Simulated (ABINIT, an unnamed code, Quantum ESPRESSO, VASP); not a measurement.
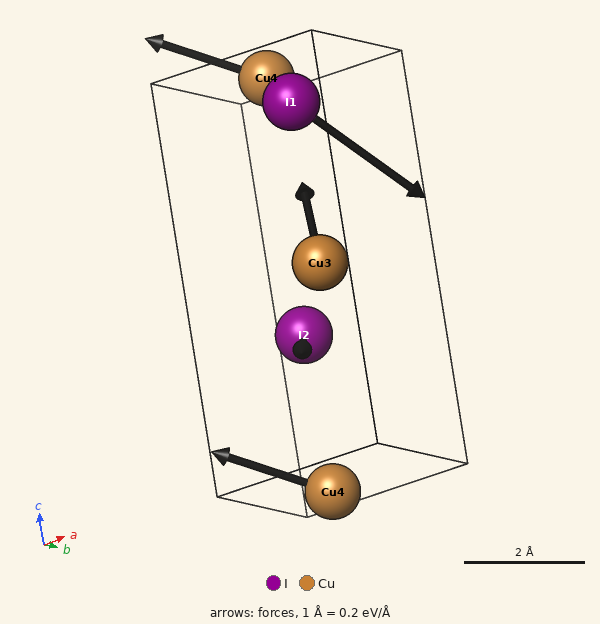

CuI (4 atoms) with its atoms moved off their places at random, by some hundredths of an ångström. The arrows are the forces from ABINIT (JTH PAW PBE v2.0). The parent cell is a structure as deposited in the Crystallography Open Database.

```
I Cu
1.0
     4.31000    0.00000    0.00000
    -2.15500    3.73257    0.00000
     0.00000    0.00000    7.09000
I Cu
2 2
Direct
  0.64888 0.31921 0.88776
  0.32416 0.66750 0.38292
  0.66339 0.32588 0.49708
  0.34177 0.67623 0.00209
```

The same cell was run in four programs or potential sets. Alike in all runs: functional PBE; k mesh 7 × 7 × 4 on the run's cell of 4 atoms; occupations fermi-dirac, width 0.05 eV; no spin polarisation; no spin-orbit coupling. The table gives the size of the force on each atom, with the net force on the cell removed.

| program | force on I1 (eV/Å) | force on I2 (eV/Å) | force on Cu3 (eV/Å) | force on Cu4 (eV/Å) |
| --- | --- | --- | --- | --- |
| ABINIT (JTH PAW PBE v2.0) | 0.468 | 0.173 | 0.274 | 0.351 |
| unnamed code (unnamed-code PAW soft_1) | ? | ? | ? | ? |
| Quantum ESPRESSO (SSSP 1.3 efficiency) | 0.468 | 0.171 | 0.258 | 0.357 |
| VASP (PBE potentials, release 64 I, Cu) | 0.433 | 0.155 | 0.237 | 0.326 |

> What does the unnamed code (unnamed-code PAW soft_1) give?

0.432 eV/Å on I1, 0.155 eV/Å on I2, 0.234 eV/Å on Cu3 and 0.325 eV/Å on Cu4. The medians of the other rows are 0.468, 0.171, 0.258, 0.351 eV/Å.

> How well do the programs agree?

The force on I1, the largest, spans 0.432 to 0.468 eV/Å. Against the median force vectors, the rows deviate by 0.015 eV/Å rms as a rule and by 0.018 eV/Å at most. With one functional throughout, the spread comes from potentials, basis sets and numerical settings. Deviations count direction as well as size.

Run times:

|  | ABINIT | unnamed code | Quantum ESPRESSO | VASP |
| --- | --- | --- | --- | --- |
| wall time | – | 27 s | – | – |
| run on | 1 thread | 1 thread | 1 thread | 1 core |
| processor | Arm Neoverse V1 | Intel Xeon at 2.3 GHz | Arm Neoverse N1 | Intel Xeon Platinum 8559C (Emerald Rapids) |
| launch command | `abinit run.abi > log 2>&1` | `dft run input.yaml --threads 1 --pin off --max-ram 3584MiB --backend cpu --events-out ev --progress --plain --runs-dir out` | `OMP_NUM_THREADS=1 pw.x -in pw.in > pw.out` | `mpirun -np 1 vasp_std > vasp.out` |

Timed once on a shared host, so it is rough. A time includes anything else that the run computed. The unnamed code was a development build. Quantum ESPRESSO was version 7.5.
